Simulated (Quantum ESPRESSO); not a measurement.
## Band-structure run, with input and output: SrC₂

SrC₂ (I4/mmm, 3 atoms in the cell), computed with Kohn-Sham DFT of a periodic cell, r2SCAN, SG15 PBE 1.2, no spin polarisation (Quantum ESPRESSO 7.5).

The structure derives from an entry of the Crystallography Open Database.

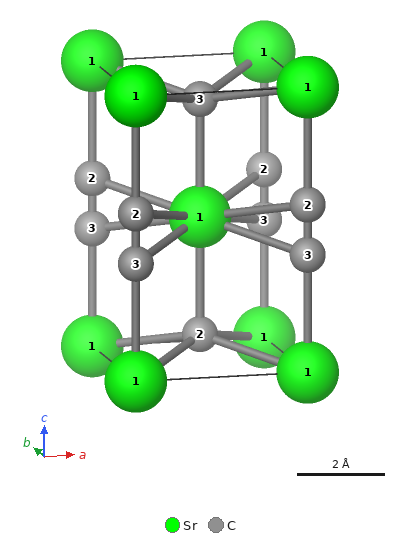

*The structure (ball-and-stick view of the cell 2 times as large as that of the calculation, set on its symmetry axes, seen slightly off an axis; atoms are numbered from 1 in the order of the input).*

Key numbers:

| quantity | value |
| --- | --- |
| outcome | converged |
| space group (tolerance 0.01 Å) | I4/mmm (139) |
| electrons treated | 18 |
| free energy | −1157.8282 eV |
| Fermi energy of the self-consistent step | 5.413 eV |
| gap on the k-point mesh | 2.39 eV |
| gap on the band path | 2.32 eV |
| pressure | 5.57 GPa |
| largest force (length of the vector) | 5.737 eV/Å |
| hardware | 4 threads of Arm Neoverse V2, 24 GiB of memory available, shared host |
| wall time | 6.8 min (CPU time 27 min) |
| peak memory | 0.68 GiB |

Further notes kept with the run: potentials made for another functional. Points of doubt noted for this run: potentials made for another functional.

Input:
```
&CONTROL
  calculation = 'scf'
  prefix = 'pwscf'
  outdir = './tmp'
  pseudo_dir = './pseudo'
  tprnfor = .true.
  tstress = .true.
  disk_io = 'low'
/
&SYSTEM
  ibrav = 0
  celldm(1) = 8
  nat = 3
  ntyp = 2
  ecutwfc = 88
  nbnd = 15
  input_dft = 'r2scan'
  occupations = 'smearing'
  smearing = 'fd'
  degauss = 0.00367493
  nosym = .true.
/
&ELECTRONS
  conv_thr = 1d-08
  electron_maxstep = 120
  mixing_beta = 0.5
/
ATOMIC_SPECIES
Sr    87.6200 Sr_ONCV_PBE-1.2.upf
C     12.0110 C_ONCV_PBE-1.2.upf
CELL_PARAMETERS alat
 -0.4859312621592   0.4859312621592   0.7991179349511
  0.4859312621592  -0.4859312621592   0.7991179349511
  0.4859312621592   0.4859312621592  -0.7991179349511
ATOMIC_POSITIONS crystal
Sr     0.0000000000    0.0000000000    0.0000000000
C      0.5880000000    0.5880000000    0.0000000000
C      0.4120000000    0.4120000000    0.0000000000
K_POINTS automatic
7 7 7 0 0 0
```

File bands.in:
```
&CONTROL
  calculation = 'bands'
  prefix = 'pwscf'
  outdir = './tmp'
  pseudo_dir = './pseudo'
  disk_io = 'low'
  verbosity = 'high'
/
&SYSTEM
  ibrav = 0
  celldm(1) = 8
  nat = 3
  ntyp = 2
  ecutwfc = 88
  nbnd = 15
  input_dft = 'r2scan'
  occupations = 'smearing'
  smearing = 'fd'
  degauss = 0.00367493
  nosym = .true.
/
&ELECTRONS
  conv_thr = 1d-08
  electron_maxstep = 120
  mixing_beta = 0.5
  diago_full_acc = .true.
  startingwfc = 'random'
/
ATOMIC_SPECIES
Sr    87.6200 Sr_ONCV_PBE-1.2.upf
C     12.0110 C_ONCV_PBE-1.2.upf
CELL_PARAMETERS alat
 -0.4859312621592   0.4859312621592   0.7991179349511
  0.4859312621592  -0.4859312621592   0.7991179349511
  0.4859312621592   0.4859312621592  -0.7991179349511
ATOMIC_POSITIONS crystal
Sr     0.0000000000    0.0000000000    0.0000000000
C      0.5880000000    0.5880000000    0.0000000000
C      0.4120000000    0.4120000000    0.0000000000
K_POINTS crystal
60
 0.0000000000  0.0000000000  0.0000000000 1
 0.0000000000  0.0000000000  0.0625000000 1
 0.0000000000  0.0000000000  0.1250000000 1
 0.0000000000  0.0000000000  0.1875000000 1
 0.0000000000  0.0000000000  0.2500000000 1
 0.0000000000  0.0000000000  0.3125000000 1
 0.0000000000  0.0000000000  0.3750000000 1
 0.0000000000  0.0000000000  0.4375000000 1
 0.0000000000  0.0000000000  0.5000000000 1
-0.0924417021  0.0924417021  0.5000000000 1
-0.1848834041  0.1848834041  0.5000000000 1
-0.2374028368  0.2374028368  0.4474805674 1
-0.2899222694  0.2899222694  0.3949611347 1
-0.3424417021  0.3424417021  0.3424417021 1
-0.2996364893  0.2996364893  0.2996364893 1
-0.2568312765  0.2568312765  0.2568312765 1
-0.2140260638  0.2140260638  0.2140260638 1
-0.1712208510  0.1712208510  0.1712208510 1
-0.1284156383  0.1284156383  0.1284156383 1
-0.0856104255  0.0856104255  0.0856104255 1
-0.0428052128  0.0428052128  0.0428052128 1
 0.0000000000  0.0000000000  0.0000000000 1
 0.0714285714  0.0714285714 -0.0714285714 1
 0.1428571429  0.1428571429 -0.1428571429 1
 0.2142857143  0.2142857143 -0.2142857143 1
 0.2857142857  0.2857142857 -0.2857142857 1
 0.3571428571  0.3571428571 -0.3571428571 1
 0.4285714286  0.4285714286 -0.4285714286 1
 0.5000000000  0.5000000000 -0.5000000000 1
 0.4474805674  0.5525194326 -0.4474805674 1
 0.3949611347  0.6050388653 -0.3949611347 1
 0.3424417021  0.6575582979 -0.3424417021 1
 0.2568312765  0.6181687235 -0.2568312765 1
 0.1712208510  0.5787791490 -0.1712208510 1
 0.0856104255  0.5393895745 -0.0856104255 1
 0.0000000000  0.5000000000  0.0000000000 1
 0.0357142857  0.4642857143  0.0357142857 1
 0.0714285714  0.4285714286  0.0714285714 1
 0.1071428571  0.3928571429  0.1071428571 1
 0.1428571429  0.3571428571  0.1428571429 1
 0.1785714286  0.3214285714  0.1785714286 1
 0.2142857143  0.2857142857  0.2142857143 1
 0.2500000000  0.2500000000  0.2500000000 1
 0.3000000000  0.3000000000  0.1630233192 1
 0.3500000000  0.3500000000  0.0760466384 1
 0.4000000000  0.4000000000 -0.0109300425 1
 0.4500000000  0.4500000000 -0.0979067233 1
 0.5000000000  0.5000000000 -0.1848834041 1
 0.5000000000  0.5000000000 -0.2299000607 1
 0.5000000000  0.5000000000 -0.2749167172 1
 0.5000000000  0.5000000000 -0.3199333738 1
 0.5000000000  0.5000000000 -0.3649500303 1
 0.5000000000  0.5000000000 -0.4099666869 1
 0.5000000000  0.5000000000 -0.4549833434 1
 0.5000000000  0.5000000000 -0.5000000000 1
 0.0000000000  0.0000000000  0.5000000000 1
 0.0625000000  0.0625000000  0.4375000000 1
 0.1250000000  0.1250000000  0.3750000000 1
 0.1875000000  0.1875000000  0.3125000000 1
 0.2500000000  0.2500000000  0.2500000000 1
```

Launch command:
```bash
OMP_NUM_THREADS=1 mpirun -n 4 pw.x -nk 4 -in pw.in > pw.out
OMP_NUM_THREADS=1 mpirun -n 4 pw.x -nk 4 -in bands.in > bands.out
```

Output:
```
This program is part of the open-source Quantum ESPRESSO suite
     for quantum simulation of materials; please cite
         "P. Giannozzi et al., J. Phys.:Condens. Matter 21 395502 (2009);
         "P. Giannozzi et al., J. Phys.:Condens. Matter 29 465901 (2017);
         "P. Giannozzi et al., J. Chem. Phys. 152 154105 (2020);
          URL
     in publications or presentations arising from this work. More details at

     IMPORTANT: XC functional enforced from input :
     Exchange-correlation= R2SCAN
                           (   0   0   0   0   0 497 498)
     Any further DFT definition will be discarded
     Please, verify this is what you really want

     K-points division:     npool     =       4
     Subspace diagonalization in iterative solution of the eigenvalue problem:
     a serial algorithm will be used

     G-vector sticks info
     --------------------
     sticks:   dense  smooth     PW     G-vecs:    dense   smooth      PW
     Sum        1971    1971    607                43107    43107    7393

     Using Slab Decomposition

     bravais-lattice index     =            0
     lattice parameter (alat)  =       8.0000  a.u.
     unit-cell volume          =     386.4475 (a.u.)^3
     number of atoms/cell      =            3
     number of atomic types    =            2
     number of electrons       =        18.00
     number of Kohn-Sham states=           15
     kinetic-energy cutoff     =      88.0000  Ry
     charge density cutoff     =     352.0000  Ry
     scf convergence threshold =      1.0E-08
     mixing beta               =       0.5000
     number of iterations used =            8  plain     mixing
     Exchange-correlation= R2SCAN
                           (   0   0   0   0   0 497 498)

     celldm(1)=   8.000000  celldm(2)=   0.000000  celldm(3)=   0.000000
     celldm(4)=   0.000000  celldm(5)=   0.000000  celldm(6)=   0.000000

     crystal axes: (cart. coord. in units of alat)
               a(1) = (  -0.485931   0.485931   0.799118 )
               a(2) = (   0.485931  -0.485931   0.799118 )
               a(3) = (   0.485931   0.485931  -0.799118 )

     reciprocal axes: (cart. coord. in units 2 pi/alat)
               b(1) = (  0.000000  1.028952  0.625690 )
               b(2) = (  1.028952  0.000000  0.625690 )
               b(3) = (  1.028952  1.028952  0.000000 )

     PseudoPot. # 1 for Sr read from file:
     Sr_ONCV_PBE-1.2.upf
     Pseudo is Norm-conserving, Zval = 10.0
     Generated using ONCVPSP code by D. R. Hamann
     Using radial grid of  602 points,  6 beta functions with:
                l(1) =   0
                l(2) =   0
                l(3) =   1
                l(4) =   1
                l(5) =   2
                l(6) =   2

     PseudoPot. # 2 for C  read from file:
     C_ONCV_PBE-1.2.upf
     Pseudo is Norm-conserving, Zval =  4.0
     Generated using ONCVPSP code by D. R. Hamann
     Using radial grid of  602 points,  4 beta functions with:
                l(1) =   0
                l(2) =   0
                l(3) =   1
                l(4) =   1

     atomic species   valence    mass     pseudopotential
     Sr               10.00    87.62000     Sr( 1.00)
     C                 4.00    12.01100     C ( 1.00)

     No symmetry found

   Cartesian axes

     site n.     atom                  positions (alat units)
         1        Sr     tau(   1) = (   0.0000000   0.0000000   0.0000000  )
         2        C      tau(   2) = (  -0.0000000  -0.0000000   0.9397627  )
         3        C      tau(   3) = (   0.0000000   0.0000000   0.6584732  )

     number of k points=   172  Fermi-Dirac smearing, width (Ry)=  0.0037

     Number of k-points >= 100: set verbosity='high' to print them.

     Dense  grid:    43107 G-vectors     FFT dimensions: (  54,  54,  54)

     WARNING: libxc functional with ID  497 depends
      on external parameters: check the user_guide of
      QE if you need to modify them or to check their
      default values.

     WARNING: libxc functional with ID  498 depends
      on external parameters: check the user_guide of
      QE if you need to modify them or to check their
      default values.

     Initial potential from superposition of free atoms

     starting charge      17.7053, renormalised to      18.0000
     Starting wfcs are random

     Self-consistent Calculation

     iteration #  1     ecut=    88.00 Ry     beta= 0.50
     Davidson diagonalization with overlap
     ethr =  1.00E-02,  avg # of iterations =  8.8

     total energy              =     -84.95649494 Ry
     estimated scf accuracy    <       4.23360647 Ry

     iteration #  2     ecut=    88.00 Ry     beta= 0.50
     Davidson diagonalization with overlap
     ethr =  1.00E-02,  avg # of iterations =  1.2

     total energy              =     -85.08800825 Ry
     estimated scf accuracy    <       0.62957456 Ry

     iteration #  3     ecut=    88.00 Ry     beta= 0.50
     Davidson diagonalization with overlap
     ethr =  3.50E-03,  avg # of iterations =  1.0

     total energy              =     -85.09718406 Ry
     estimated scf accuracy    <       0.05565531 Ry

     iteration #  4     ecut=    88.00 Ry     beta= 0.50
     Davidson diagonalization with overlap
     ethr =  3.09E-04,  avg # of iterations =  4.9

     total energy              =     -85.09846323 Ry
     estimated scf accuracy    <       0.00053355 Ry

     iteration #  5     ecut=    88.00 Ry     beta= 0.50
     Davidson diagonalization with overlap
     c_bands:  1 eigenvalues not converged
     c_bands:  1 eigenvalues not converged
     c_bands:  1 eigenvalues not converged
     c_bands:  1 eigenvalues not converged
     ethr =  2.96E-06,  avg # of iterations = 11.6

     total energy              =     -85.09880128 Ry
     estimated scf accuracy    <       0.00008569 Ry

     iteration #  6     ecut=    88.00 Ry     beta= 0.50
     Davidson diagonalization with overlap
     ethr =  4.76E-07,  avg # of iterations =  1.2

     total energy              =     -85.09880156 Ry
     estimated scf accuracy    <       0.00002476 Ry

     iteration #  7     ecut=    88.00 Ry     beta= 0.50
     Davidson diagonalization with overlap
     ethr =  1.38E-07,  avg # of iterations =  2.0

     total energy              =     -85.09880449 Ry
     estimated scf accuracy    <       0.00000211 Ry

     iteration #  8     ecut=    88.00 Ry     beta= 0.50
     Davidson diagonalization with overlap
     ethr =  1.17E-08,  avg # of iterations =  1.6

     total energy              =     -85.09880457 Ry
     estimated scf accuracy    <       0.00000030 Ry

     iteration #  9     ecut=    88.00 Ry     beta= 0.50
     Davidson diagonalization with overlap
     ethr =  1.68E-09,  avg # of iterations =  2.1

     total energy              =     -85.09880463 Ry
     estimated scf accuracy    <       0.00000007 Ry

     iteration # 10     ecut=    88.00 Ry     beta= 0.50
     Davidson diagonalization with overlap
     ethr =  4.00E-10,  avg # of iterations =  1.5

     End of self-consistent calculation

     Number of k-points >= 100: set verbosity='high' to print the bands.

     the Fermi energy is     5.4126 ev

!    total energy              =     -85.09880464 Ry
     estimated scf accuracy    <          3.9E-09 Ry
     smearing contrib. (-TS)   =      -0.00000000 Ry
     internal energy E=F+TS    =     -85.09880464 Ry

     The total energy is F=E-TS. E is the sum of the following terms:
     one-electron contribution =     -22.48742043 Ry
     hartree contribution      =      17.23734184 Ry
     xc contribution           =     -15.69952135 Ry
     ewald contribution        =     -64.14920470 Ry

     convergence has been achieved in  10 iterations

     Forces acting on atoms (cartesian axes, Ry/au):

     atom    1 type  1   force =    -0.00000008   -0.00000006   -0.00000027
     atom    2 type  2   force =     0.00000026    0.00000032    0.22315001
     atom    3 type  2   force =    -0.00000018   -0.00000026   -0.22314975

     Total force =     0.315582     Total SCF correction =     0.000049

     Computing stress (Cartesian axis) and pressure

          total   stress  (Ry/bohr**3)                   (kbar)     P=       55.71
  -0.00005286   0.00000000   0.00000000           -7.78        0.00        0.00
   0.00000000  -0.00005286  -0.00000000            0.00       -7.78       -0.00
   0.00000000  -0.00000000   0.00124181            0.00       -0.00      182.68

=------------------------------------------------------------------------------=
   JOB DONE.
=------------------------------------------------------------------------------=
```

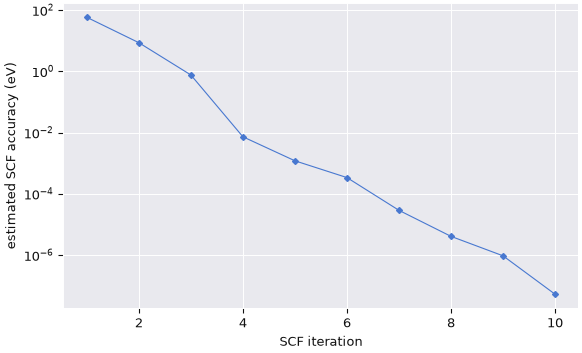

*Convergence of the self-consistent field: estimated SCF accuracy against the iteration.*

The field takes 10 iterations in all.

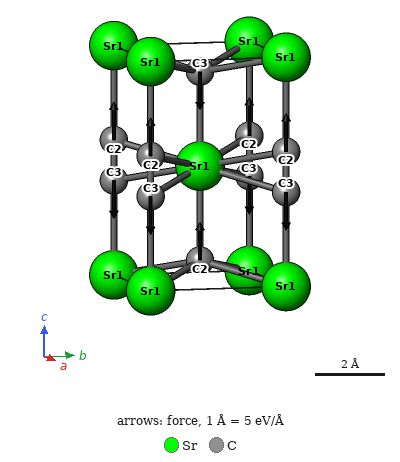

*Forces on the atoms as black arrows (ball-and-stick view of the cell 2 times as large as that of the calculation, set on its symmetry axes, seen slightly off an axis; atoms are numbered from 1 in the order of the input).*

The largest act on C2, C3 (5.74 eV/Å). The geometry is not a stationary point of this energy.
